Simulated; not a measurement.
Single-point calculation, with input and output: MnS (part 1 of 2)

MnS (Fm-3m, 2 atoms in the cell), computed with DFT r2SCAN, scalar-relativistic, plane waves, PAW, spin-polarised.

The structure derives from an entry of the Crystallography Open Database. It belongs to a series of runs on one base structure; here: random orbitals: random, high filling. Figures and captions count atoms from 1; the log counts them from 0 in places.

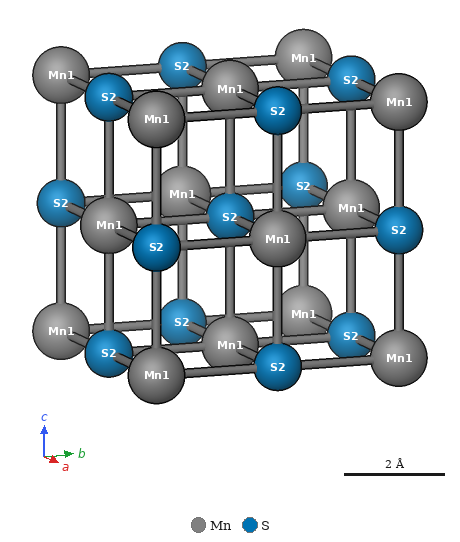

Figure 1. The structure as given in the input (ball-and-stick view of the cell 4 times as large as that of the calculation, set on its symmetry axes, seen slightly off an axis; atoms are numbered from 1 in the order of the input).

**Results in brief**

- outcome: converged
- space group (tolerance 0.01 Å): Fm-3m (225)
- electrons treated: 21
- free energy: −4811.8516 eV
- Fermi energy: 10.204 eV
- gap on the k-point mesh: none (metallic)
- net moment of the cell: 4.97 μB
- integrated absolute moment: 4.97 μB
- pressure: −0.39 GPa
- largest force (length of the vector): under 0.001 eV/Å
- hardware: 2 threads of Intel Xeon @ 2.50GHz (Skylake/Cascade Lake), 64 GiB of memory available, shared host
- wall time: 7.4 s (CPU time 13 s)
- peak memory: 0.46 GiB

**Remarks**

The program warns: no lower state was ruled out.

**Input**
```yaml
crystal:
  lattice:
    - [0.0, 2.61224989, 2.61224989]
    - [2.61224989, 0.0, 2.61224989]
    - [2.61224989, 2.61224989, 0.0]
  atoms:
    - { symbol: Mn, position: [0.0, 0.0, 0.0], spin: 5.0 }
    - { symbol: S, position: [0.5, 0.5, 0.5] }
basis:
  ecutwfc: 500
  ecutrho_ratio: 4
kpoints:
  mp_grid: { grid: [6, 6, 6] }
hamiltonian:
  xc: r2scan
  hubbard:
    sites:
      - { site: 0, l: d, u_eff: 0.0, starting_ns: [{ spin: up, occupation_matrix: s0up }, { spin: down, occupation_matrix: s0down }] }
    occupation_matrices:
      s0up:
        matrix:
          - [0.97, 0.0, 0.0, 0.0, 0.0]
          - [0.0, 0.97, 0.0, 0.0, 0.0]
          - [0.0, 0.0, 0.97, 0.0, 0.0]
          - [0.0, 0.0, 0.0, 0.97, 0.0]
          - [0.0, 0.0, 0.0, 0.0, 0.97]
      s0down:
        matrix:
          - [0.02, 0.0, 0.0, 0.0, 0.0]
          - [0.0, 0.02, 0.0, 0.0, 0.0]
          - [0.0, 0.0, 0.02, 0.0, 0.0]
          - [0.0, 0.0, 0.0, 0.02, 0.0]
          - [0.0, 0.0, 0.0, 0.0, 0.02]
    ns_hold: { iters: 12 }
scf:
  occupations: { method: gaussian, width: 0.05 }
  lower_state_search: "off"
  max_iter: 150
output:
  forces: true
  stress: true
  eigenvalues: true
  populations: true
  hubbard: { sites: [{ site: 0, l: d }] }
  write_density: true
  write_potential: true
  elf: true
  volumetric_format: npy
magnetization:
  spin_polarized: true
```

Run as:
```bash
dft run input.yaml --threads 2 --pin off --max-ram 3072MiB --backend cpu --events-out ev --progress --plain --runs-dir out
```

**What the program printed**
```
Mn: projections on atomic orbitals take those of the free atom [Ne] 3s2 3p6 3d5 4s2, of charge +0.00 (hamiltonian.pseudopotentials.projection_atoms); the dataset's partial waves leave at most 9.0e-7 of an orbital's norm unspanned inside its sphere
S: projections on atomic orbitals take those of the free atom [Ne] 3s2 3p4, of charge +0.00 (hamiltonian.pseudopotentials.projection_atoms); the dataset's partial waves leave at most 1.6e-7 of an orbital's norm unspanned inside its sphere
Engine: dft, x86_64-unknown-linux-gnu
Pseudopotentials: kind: paw
Pseudopotential: Mn, paw, valence charge 15, recommended cutoff 500 eV (meta_gga), Mn.paw
Pseudopotential: S, paw, valence charge 6, recommended cutoff 500 eV (meta_gga), S.paw
Functional definition: r2SCAN
  parameter k0 = 0.174
  parameter k1 = 0.065
  parameter a1 = 4.9479
  exchange = r2scan_x(k0 = k0, k1 = k1, a1 = a1)
  correlation = r2scan_c
Crystal: 2 atoms, lattice volume = 35.651 Å³
Basis set: ecut = 500 eV, 893 PW (Γ), exchange–correlation on 108×108×108 points (64 copies of the dense FFT grid, shifted against one another)
Bands: 17, of which v1, the nominal top of the filled ones, is band 11 counted from 1 (10 counted from 0)
Symmetry: 48 space group operations
Space group: Fm-3m (ITA 225), of the structure as read, at distance tolerance 3.3e-5 Å
Magnetic group: BNS 225.116 (UNI 1618), of the structure as read, at distance tolerance 3.3e-5 Å
k-points: 16 of 216
Non-local potential: Mn, projectors of the file, l = 0: 3, l = 1: 2, l = 2: 3, l = 3: 1
Non-local potential: S, projectors of the file, l = 0: 2, l = 1: 2, l = 2: 2
PAW form: soft (Blöchl's): semilocal exchange-correlation on the pseudo side does not see the compensation charge
PAW frozen core: Mn, regenerated for the run's functional (the file was generated under x = pbe(κ = 0.804, μ = 0.2195149727645171), c = pbe(β = 0.06672455060314922))
PAW frozen core: S, regenerated for the run's functional (the file was generated under x = pbe(κ = 0.804, μ = 0.2195149727645171), c = pbe(β = 0.06672455060314922))
PAW one-centre angular grid: Mn, 590 points (default); XC on 160 Gauss nodes
PAW one-centre angular grid: S, 302 points (default); XC on 160 Gauss nodes
Initial density: superposition of atomic densities (chi_scale 0.1, normalization cell, long waves kept (reshape's long-wave potential 0.00 eV rms))
Starting moments: Σ|m| = 5 μB on 1 of 2 sites
Initial wavefunctions: pseudopotential atomic-orbital guess
Functional: x = r2scan, c = r2scan; τ floored in thin density (d = 2e-4 eV/Å³)
```
